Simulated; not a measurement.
# Run report: Hf8H2O17, geometry relaxation (part 1 of 6)

Hf8H2O17 (slab, 27 atoms in the cell), computed with DFT PBE+D3(BJ), scalar-relativistic, plane waves, PAW, no spin polarisation.

The structure derives from a Materials Project entry. The input holds or restrains some coordinates. It belongs to a series of runs on one base structure; here: 1 H2O a cell, upright, over a top O site. Figures and captions count atoms from 1; the log counts them from 0 in places.

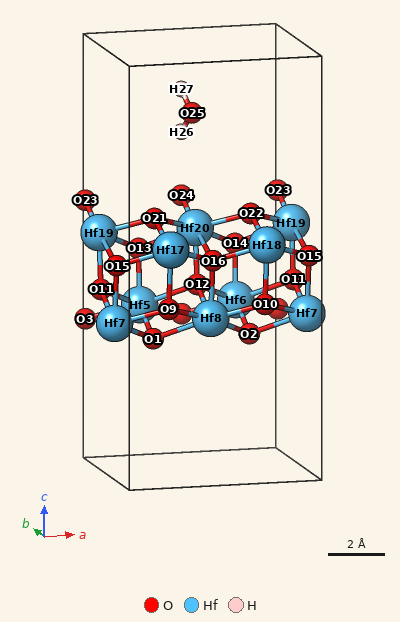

Fig. 1: The input geometry (ball-and-stick view of the cell of the calculation, with the vacuum cut short, seen slightly off an axis; atoms are numbered from 1 in the order of the input). An atom can appear more than once, as a periodic image.

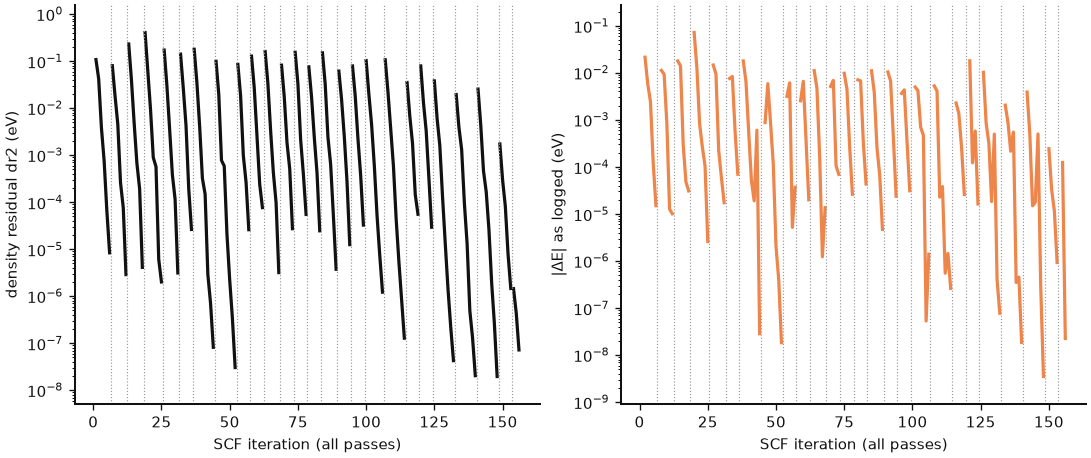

Fig. 2: Convergence of the self-consistent field: density residual dr2 and size of the energy change against the SCF iteration. The dotted lines part the SCF passes of the relaxation: geometry steps, rejected trials and re-solves on a re-selected basis. The 26 passes take 3 to 8 iterations each, 156 in all.

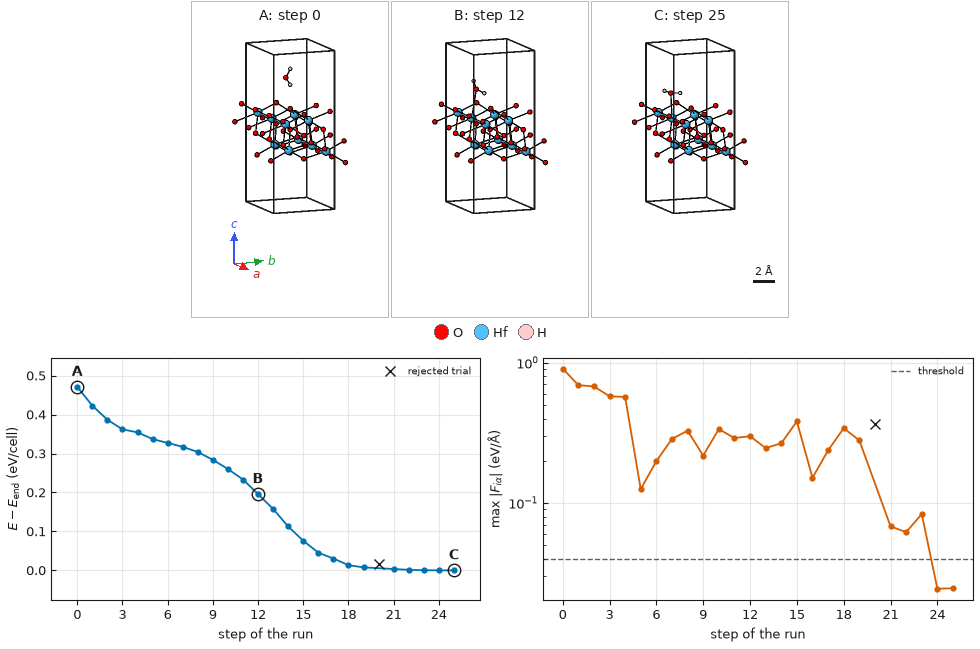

Fig. 3: Frames of the restrained relaxation (ball-and-stick view of the cell of the calculation, with the vacuum cut short (origin shifted), with bonded neighbours outside it, seen slightly off an axis) above the curves, on which the letters mark them (the first geometry is step 0 here and step 1 in the log).

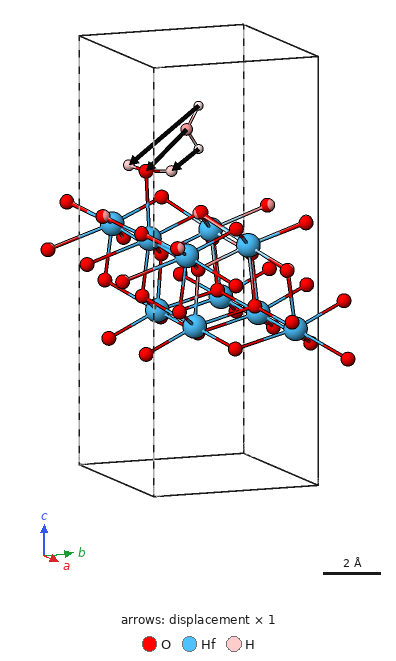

Fig. 4: Start (faint) and end (solid) with the displacements as black arrows, at true length (ball-and-stick view of the cell of the calculation, with the vacuum cut short (origin shifted), with bonded neighbours outside it, seen slightly off an axis). After 25 geometry steps the energy has fallen by 0.471 eV per cell of the calculation. Largest force component left free by the constraints: 0.91 eV/Å at the start, 0.025 eV/Å at the end. The line search rejected the trial step at point 20 (counted from 0) and went back. The atom that moves furthest is H27 (3.31 Å). By element the largest moves are H 3.31 Å, O 2.08 Å, Hf 0.05 Å. The cell doesn't change. Among the contacts that change: Hf20–O25 4.171 → 2.428 Å, Hf20–O21 2.144 → 2.226 Å, Hf18–O23 2.341 → 2.415 Å, Hf20–O24 2.078 → 2.148 Å. New near contacts form: Hf20–O25 (4.17 → 2.43 Å). Among the angles that change: Hf18–O22–Hf19 110.8° → 114.6°, Hf17–O21–Hf19 110.8° → 113.3°. (Atoms are counted from 1 in the order of the input.)

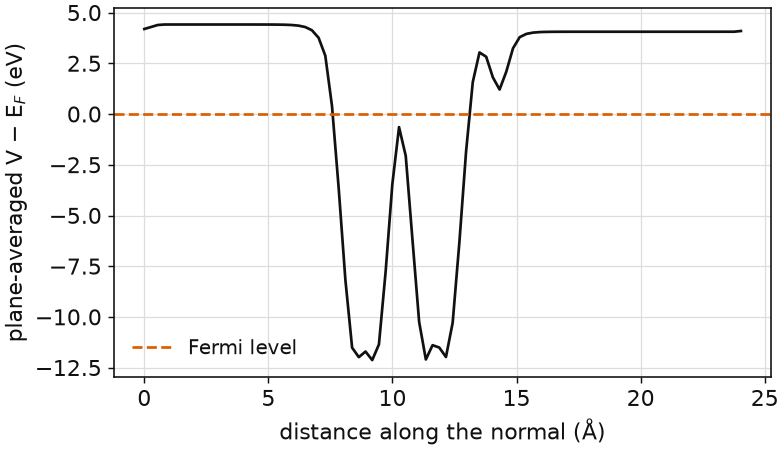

Fig. 5: Plane average of the electrostatic potential energy of an electron across the cell, from the Fermi level. The vacuum level lies 4.07 eV above the Fermi level on the upper side and 4.42 eV on the lower.

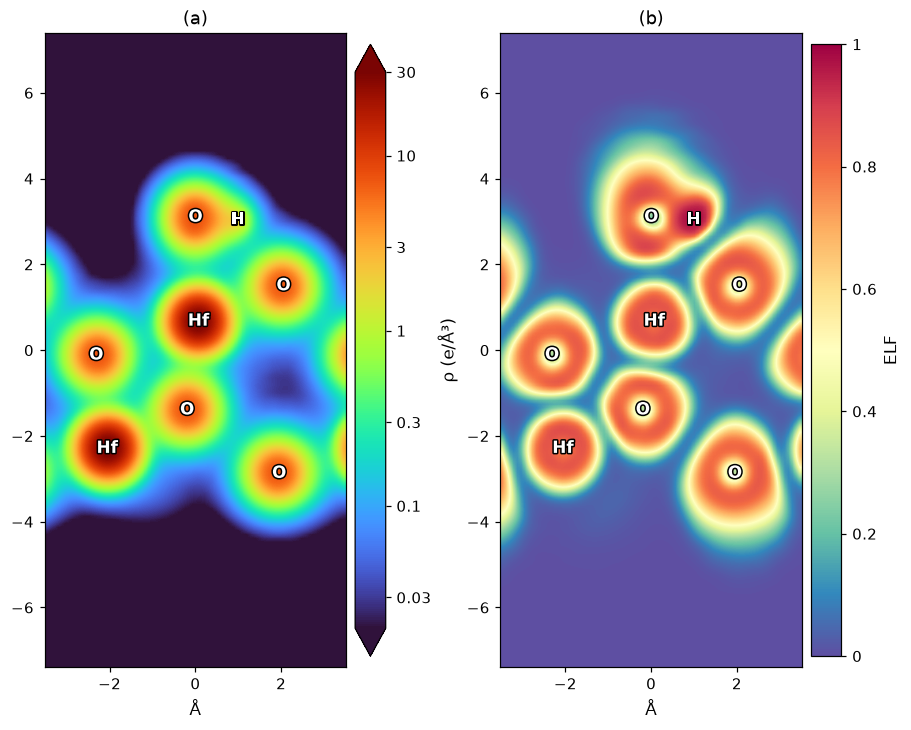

Fig. 6: (a) valence pseudo-density; (b) electron localisation function on the (100) plane of the calculation cell, a cut from vacuum to vacuum. Atoms in the plane: O, Hf and H. O–H (0.99 Å): ρ is about 3.7 e/Å³ halfway; the ELF climbs to about 1 towards the hydrogen, as it does in any bond to H (a covalent bond by its length). Hf–O (2.07 Å): the density is about 0.82 e/Å³ at the midpoint; the ELF peaks at about 0.85 in the valence shell of O, 0.6 Å from its nucleus, and drops to about 0.20 between the two atoms. Hf–O (2.09 Å): ρ at the midpoint is about 0.78 e/Å³; the ELF peaks at about 0.85 in the valence shell of O, 0.6 Å from its nucleus, and drops to about 0.25 between the two atoms. Hf–O (2.15 Å): ρ is about 0.67 e/Å³ halfway; the ELF peaks at about 0.85 in the valence shell of O, 0.6 Å from its nucleus, and drops to about 0.20 between the two atoms. Hf–O (2.19 Å): ρ is about 0.58 e/Å³ halfway; the ELF peaks at about 0.85 in the valence shell of O, 0.6 Å from its nucleus, and drops to about 0.15 between the two atoms. The density dies away to nearly zero in the vacuum. The strong features right at Hf lie inside the PAW spheres (semicore, d or f shells) and say nothing about bonding. In a PAW calculation such maps are meaningful between the atoms, not at the nuclei.

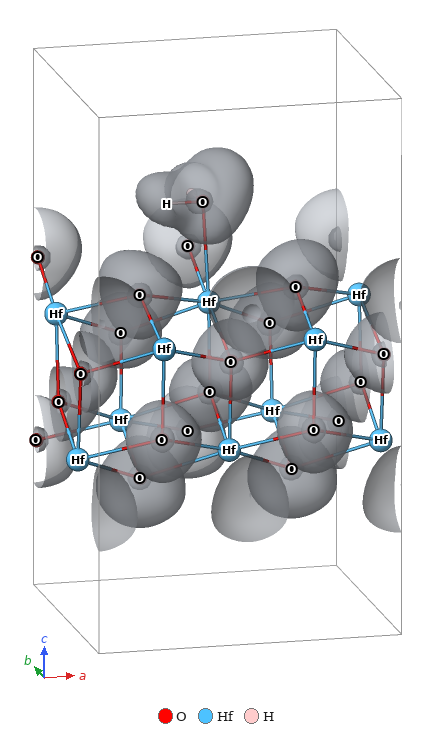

Fig. 7: Isosurface of the electron localisation function at 0.6 (grey), seen slightly off an axis. Only the valence region is drawn (cores and ρ < 0.01 e/Å³ removed). Sticks mark near contacts. Along the contacts the grid gives the following. O–H (0.98 Å): the ELF climbs to about 1 towards the hydrogen (a covalent bond by its length). Hf–O (2.04 Å): the ELF peaks at about 0.85 in the valence shell of O, 0.6 Å from its nucleus, and drops to about 0.25 between the two atoms.

The input and output of the run follow.

### The input
```yaml
crystal:
  lattice:
    - [7.1747300941, 0.0, 0.0]
    - [0.0, 6.3274197381, 0.0]
    - [0.0, 0.0, 24.3093884666]
  atoms:
    - { symbol: O, position: [0.25, 0.5267463581, 0.3290909605] }
    - { symbol: O, position: [0.75, 0.5267463581, 0.3290909605] }
    - { symbol: O, position: [0.0, 0.9554113498, 0.3418703362] }
    - { symbol: O, position: [0.5, 0.9554113498, 0.3418703362] }
    - { symbol: Hf, position: [0.25, 0.8214384719, 0.3658710307] }
    - { symbol: Hf, position: [0.75, 0.8214384719, 0.3658710307] }
    - { symbol: Hf, position: [0.0, 0.3214384719, 0.3658710307] }
    - { symbol: Hf, position: [0.5, 0.3214384719, 0.3658710307] }
    - { symbol: O, position: [0.25, 0.187465594, 0.3898717252] }
    - { symbol: O, position: [0.75, 0.187465594, 0.3898717252] }
    - { symbol: O, position: [0.0, 0.6161305857, 0.4026511009] }
    - { symbol: O, position: [0.5, 0.6161305857, 0.4026511009] }
    - { symbol: O, position: [0.25, 0.8434514575, 0.449559826] }
    - { symbol: O, position: [0.75, 0.8434514575, 0.449559826] }
    - { symbol: O, position: [0.0, 0.2767261973, 0.4552310178] }
    - { symbol: O, position: [0.5, 0.2767261973, 0.4552310178] }
    - { symbol: Hf, position: [0.25, 0.1442602962, 0.4816013792] }
    - { symbol: Hf, position: [0.75, 0.1442602962, 0.4816013792] }
    - { symbol: Hf, position: [0.0, 0.657622323, 0.4864007515] }
    - { symbol: Hf, position: [0.5, 0.657622323, 0.4864007515] }
    - { symbol: O, position: [0.25, 0.4994792102, 0.5116826298] }
    - { symbol: O, position: [0.75, 0.4994792102, 0.5116826298] }
    - { symbol: O, position: [0.0, 0.958934134, 0.5203859025] }
    - { symbol: O, position: [0.5, 0.958934134, 0.5203859025] }
    - { symbol: O, position: [0.5336605173, 0.8710670236, 0.6484434226] }
    - { symbol: H, position: [0.5, 0.958934134, 0.6162336448] }
    - { symbol: H, position: [0.5, 0.958934134, 0.6806573139] }
basis:
  ecutwfc: 420
kpoints:
  mp_grid: { grid: [2, 3, 1] }
hamiltonian:
  xc: pbe
  dispersion: d3bj
scf:
  occupations: { method: gaussian, width: 0.05 }
output:
  forces: true
  eigenvalues: true
  write_density: true
  write_potential: true
  elf: true
  volumetric_format: npy
relax:
  adjacent_minimum: "off"
  f_tol: 0.04
  max_steps: 100
  constraints: [{ sites: [0, 1, 2, 3, 4, 5, 6, 7, 8, 9, 10, 11] }]
efield:
  axis: 3
  dipole_correction: true
  ramp_width: 0.04
```

Launched with:
```bash
dft run input.yaml --threads 4 --pin off --max-ram 10240MiB --backend cpu --events-out ev --progress --plain --runs-dir out
```

### Output
```
Engine: dft, aarch64-unknown-linux-gnu
Pseudopotentials: kind: paw
Pseudopotential: O, paw, valence charge 6, recommended cutoff 420 eV (normal), O.paw
Pseudopotential: Hf, paw, valence charge 26, recommended cutoff 420 eV (normal), Hf.paw
Pseudopotential: H, paw, valence charge 1, recommended cutoff 420 eV (normal), H.paw
Functional definition: PBE
  parameter kappa = 0.804
  parameter beta = 0.06672455060314922
  exchange = pbe_x(kappa = kappa, mu = beta*pi^2/3)
  correlation = pbe_c(beta = beta)
Crystal: 27 atoms, lattice volume = 1103.586 Å³
Basis set: ecut = 420 eV, 21535 PW (Γ), exchange–correlation on 96×90×360 points (8 copies of the dense FFT grid, shifted against one another)
Bands: 188, of which v1, the nominal top of the filled ones, is band 156 counted from 1 (155 counted from 0)
Symmetry: 1 space group operations
Space group: P1 (ITA 1), of the structure as read, at distance tolerance 1.0e-4 Å
k-points: 4 of 6 (time reversal used)
Non-local potential: O, projectors of the file, l = 0: 2, l = 1: 2, l = 2: 1
Non-local potential: Hf, projectors of the file, l = 0: 3, l = 1: 2, l = 2: 2, l = 3: 3
Non-local potential: H, projectors of the file, l = 0: 2, l = 1: 1
PAW form: soft (Blöchl's): semilocal exchange-correlation on the pseudo side does not see the compensation charge
PAW one-centre angular grid: O, 110 points (default); XC on 64 Gauss nodes
PAW one-centre angular grid: Hf, 590 points (default); XC on 64 Gauss nodes
PAW one-centre angular grid: H, 110 points (default); XC on 64 Gauss nodes
Initial density: superposition of atomic densities (neutral atoms: chi_scale 0, normalization atom), corrected by the library's trained network
Initial wavefunctions: pseudopotential atomic-orbital guess
Functional: x = pbe(κ = 0.804, μ = 0.2195149727645171), c = pbe(β = 0.06672455060314922)
SCF iter   1: F=—  HF=-135488.828619 eV  |F-HF|=—  |Δ(HF+E_count)|=         —  Δρ=2.79e-3  dr2=1.08e-1  ethr=1.77e-3  p=0.005 e·Å  D=7.54e-4 V/Å  ΔV_dip=-0.02 eV  dr2_dipole=4.48e-3  V_vac-E_F(+/−)=4.55/4.57 eV  ⟨swp⟩=7.2  Hψ=2901  notcnv=0  defer=15
efield: sawtooth ramp at fractional position 0.9849 (placed from the atoms, in the widest stretch of the axis that holds none; the zero of the levels goes with the place), width 0.0400; the density the first Hamiltonian is built on has a dipole p = 0.005 e·Å; the dipole correction subtracts the counter field D = 7.54e-4 V/Å, which shifts the + side's vacuum level by -0.02 eV against the − side's; the planar-averaged density in the ramp window peaks in size at 1.6e-5 e/Å³
preconditioner: auto → Resta (q_TF=auto, 2.210 Å⁻¹)  ε∞=2.2  [insulator: Δε(μ)=3.855 eV  Ē_g=17.289 eV  σ=0.050 eV  W_gap=1.00  n_scr=204 (ndim 8)  ℏωp=19.2 eV  f_vac=0.696  D(μ)=0.00/eV (n_scr^D=0)  ε∞_Penn≈2.2  vacuum switching on, ρ_ref=2.2e-2 e/Å³]
SCF iter   2: F=—  HF=-135488.850031 eV  |F-HF|=—  |Δ(HF+E_count)|=   2.14e-2  Δρ=2.23e-3  dr2=4.20e-2  ethr=3.46e-5  p=-0.059 e·Å  D=-9.65e-3 V/Å  ΔV_dip=0.23 eV  dr2_dipole=3.92e-4  V_vac-E_F(+/−)=4.68/4.45 eV  ⟨swp⟩=3.0  Hψ=1506  notcnv=0  defer=108
SCF iter   3: F=—  HF=-135488.844229 eV  |F-HF|=—  |Δ(HF+E_count)|=   5.80e-3  Δρ=7.15e-4  dr2=3.85e-3  ethr=1.35e-5  p=-0.049 e·Å  D=-8.08e-3 V/Å  ΔV_dip=0.20 eV  dr2_dipole=8.39e-6  V_vac-E_F(+/−)=4.66/4.47 eV  ⟨swp⟩=2.0  Hψ=1106  notcnv=0  defer=108
SCF iter   4: F=—  HF=-135488.846652 eV  |F-HF|=—  |Δ(HF+E_count)|=   2.42e-3  Δρ=2.80e-4  dr2=7.54e-4  ethr=1.23e-6  p=-0.054 e·Å  D=-8.82e-3 V/Å  ΔV_dip=0.21 eV  dr2_dipole=2.35e-5  V_vac-E_F(+/−)=4.66/4.44 eV  ⟨swp⟩=3.0  Hψ=1225  notcnv=0  defer=108
SCF iter   5: F=—  HF=-135488.846775 eV  |F-HF|=—  |Δ(HF+E_count)|=   1.23e-4  Δρ=8.06e-5  dr2=6.43e-5  ethr=2.42e-7  p=-0.059 e·Å  D=-9.65e-3 V/Å  ΔV_dip=0.23 eV  dr2_dipole=4.79e-7  V_vac-E_F(+/−)=4.67/4.43 eV  ⟨swp⟩=3.0  Hψ=1157  notcnv=0  defer=108
SCF iter   6: F=-135488.846795 eV  HF=-135488.846790 eV  |F-HF|=5.29e-6  |Δ(HF+E_count)|=   1.50e-5  Δρ=3.50e-5  dr2=8.37e-6  ethr=1.28e-8  p=-0.059 e·Å  D=-9.64e-3 V/Å  ΔV_dip=0.23 eV  dr2_dipole=2.37e-10  V_vac-E_F(+/−)=4.66/4.43 eV  ⟨swp⟩=24.2  Hψ=9135  notcnv=0
SCF 1 converged in 6 iterations: F = -135488.846795 eV  dr2 = 8.37e-6
  greatest PAW one-centre occupation: 0.999 electrons in one spin orbital (limit 2), on the Hf atom at site 17 (counted from 0), in its partial waves of l = 0
relax step   1: F+E_penalty+E_count = -135488.84679524 eV  Δ(F+E_penalty+E_count) = +0.000e0 eV  max|allowed force component| = 9.089e-1 eV/Å  Δτ_max = 0.0000 Å  (6 SCF iters, dr2 threshold 4.00e-5 eV, accepted)
Initial density: handed on by an earlier stage of this run
Initial wavefunctions: those handed on with the density
iter 1 solved again at ethr=2.59e-5 eV; its pass at ethr=3.10e-3 eV (dr2=8.08e-2 eV) is discarded
SCF iter   1: F=—  HF=-135488.875432 eV  |F-HF|=—  |Δ(HF+E_count)|=         —  Δρ=4.72e-3  dr2=7.99e-2  ethr=2.59e-5  p=-0.059 e·Å  D=-9.64e-3 V/Å  ΔV_dip=0.23 eV  dr2_dipole=7.35e-5  V_vac-E_F(+/−)=4.66/4.42 eV  ⟨swp⟩=2.0  Hψ=2946  notcnv=0  defer=62
efield: sawtooth ramp at fractional position 0.9849 (handed on by an earlier solve), width 0.0400; the density the first Hamiltonian is built on has a dipole p = -0.059 e·Å; the dipole correction subtracts the counter field D = -9.64e-3 V/Å, which shifts the + side's vacuum level by +0.23 eV against the − side's; the planar-averaged density in the ramp window peaks in size at 3.5e-6 e/Å³
preconditioner: auto → Resta (q_TF=auto, 2.210 Å⁻¹)  ε∞=2.2  [insulator: Δε(μ)=3.814 eV  Ē_g=17.295 eV  σ=0.050 eV  W_gap=1.00  n_scr=204 (ndim 8)  ℏωp=19.2 eV  f_vac=0.697  D(μ)=0.00/eV (n_scr^D=0)  ε∞_Penn≈2.2  vacuum switching on, ρ_ref=2.2e-2 e/Å³]
SCF iter   2: F=—  HF=-135488.886589 eV  |F-HF|=—  |Δ(HF+E_count)|=   1.12e-2  Δρ=2.41e-3  dr2=1.81e-2  ethr=2.56e-5  p=-0.077 e·Å  D=-1.27e-2 V/Å  ΔV_dip=0.31 eV  dr2_dipole=1.10e-4  V_vac-E_F(+/−)=4.73/4.42 eV  ⟨swp⟩=3.0  Hψ=1209  notcnv=0  defer=62
SCF iter   3: F=—  HF=-135488.895912 eV  |F-HF|=—  |Δ(HF+E_count)|=   9.32e-3  Δρ=7.35e-4  dr2=4.58e-3  ethr=5.80e-6  p=-0.115 e·Å  D=-1.88e-2 V/Å  ΔV_dip=0.46 eV  dr2_dipole=2.59e-5  V_vac-E_F(+/−)=4.87/4.42 eV  ⟨swp⟩=3.0  Hψ=1443  notcnv=0  defer=68
SCF iter   4: F=—  HF=-135488.895060 eV  |F-HF|=—  |Δ(HF+E_count)|=   8.53e-4  Δρ=1.72e-4  dr2=2.59e-4  ethr=1.47e-6  p=-0.114 e·Å  D=-1.87e-2 V/Å  ΔV_dip=0.45 eV  dr2_dipole=4.93e-6  V_vac-E_F(+/−)=4.88/4.42 eV  ⟨swp⟩=3.0  Hψ=1320  notcnv=0  defer=72
SCF iter   5: F=—  HF=-135488.895072 eV  |F-HF|=—  |Δ(HF+E_count)|=   1.26e-5  Δρ=8.43e-5  dr2=7.72e-5  ethr=8.30e-8  p=-0.117 e·Å  D=-1.92e-2 V/Å  ΔV_dip=0.47 eV  dr2_dipole=1.20e-6  V_vac-E_F(+/−)=4.89/4.42 eV  ⟨swp⟩=2.8  Hψ=1259  notcnv=0  defer=72
SCF iter   6: F=-135488.895063 eV  HF=-135488.895062 eV  |F-HF|=1.39e-6  |Δ(HF+E_count)|=   1.01e-5  Δρ=1.84e-5  dr2=2.88e-6  ethr=1.65e-8  p=-0.117 e·Å  D=-1.92e-2 V/Å  ΔV_dip=0.47 eV  dr2_dipole=1.61e-8  V_vac-E_F(+/−)=4.89/4.42 eV  ⟨swp⟩=23.0  Hψ=8847  notcnv=0
SCF 2 converged in 6 iterations: F = -135488.895063 eV  dr2 = 2.88e-6
  greatest PAW one-centre occupation: 0.999 electrons in one spin orbital (limit 2), on the Hf atom at site 16 (counted from 0), in its partial waves of l = 0
```

Timing: the PBE+D3(BJ) relaxation behind this (27 atoms in its input) took 16 min (wall time) on 4 threads of Arm Neoverse V2, with a peak memory of 3.2 GiB. The host was shared, and the program was a development build.
